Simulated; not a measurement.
System: Al₂O₃, space group P-6m2 (No. 187).

Starting cell:
```
CELL_PARAMETERS angstrom
2.86231 0.00000 0.00000
-1.43115 2.47883 0.00000
0.00000 0.00000 9.31962
ATOMIC_POSITIONS crystal
Al 0.00000 0.00000 0.14876
Al 0.00000 0.00000 0.85124
O 0.33333 0.66667 0.22158
O 0.66667 0.33333 0.00000
O 0.33333 0.66667 0.77842
```

Calculation: homogeneous strain of a crystal along one Voigt pattern with engineering shear, fractional coordinates fixed, by plane-wave density functional theory with PAW datasets, free energies less that of the undisturbed cell; scalar-relativistic. Level: PBEsol, no spin polarisation.

| setting | value |
| --- | --- |
| wave cutoff | 420 eV |
| k mesh | 12×12×4 |
| occupations | Gaussian |
| smearing width | 0.05 eV |
| k shift | (0, 0, 0) (mesh steps) |
| start | relaxed |
| strain pattern | (0, 0, 0, 1, 0, 0) (xx yy zz yz xz xy with engineering shear) |

The points at strain −0.1125, −0.0375, 0.075 and 0.15 follow from computed ones by symmetry.

Predict the energy change against strain. The strain takes the values −0.1500, −0.1125, −0.0750, −0.0375, 0.0000, 0.0187, 0.0375, 0.0562, 0.0750, 0.0937, 0.1125, 0.1312, 0.1500.

The energy rises on both sides of the starting structure, which is therefore the lowest of these points. The energy change is 55.44 meV/atom at strain −0.1500 and 55.44 meV/atom at 0.1500; the lowest computed point is at strain 0.0000 (0.00 meV/atom), in a single well. The slope of stress against strain at the start, which at zero pressure is the clamped-ion constant C44, is 57.6 GPa.

```
 strain  energy change (meV/atom)
-0.1500                     55.44
-0.1125                     30.70
-0.0750                     13.50
-0.0375                      3.35
 0.0000                      0.00
 0.0187                      0.84
 0.0375                      3.35
 0.0562                      7.55
 0.0750                     13.50
 0.0937                     21.17
 0.1125                     30.70
 0.1312                     42.06
 0.1500                     55.44
```

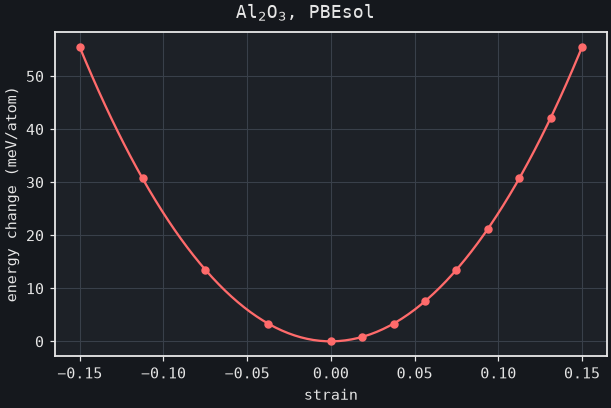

Cost: 9 of the runs behind this (PBEsol single point; inputs of 5 atoms) took 6.4 to 24 s of wall time each (median 18 s), on one thread of Intel Xeon Platinum 8259CL (Skylake/Cascade Lake). Launch command: `dft run input.yaml --threads 1 --pin off --max-ram 2560MiB --backend cpu --events-out ev --progress --plain --runs-dir out`. The hosts were shared, so the times are rough. The program was a development build.
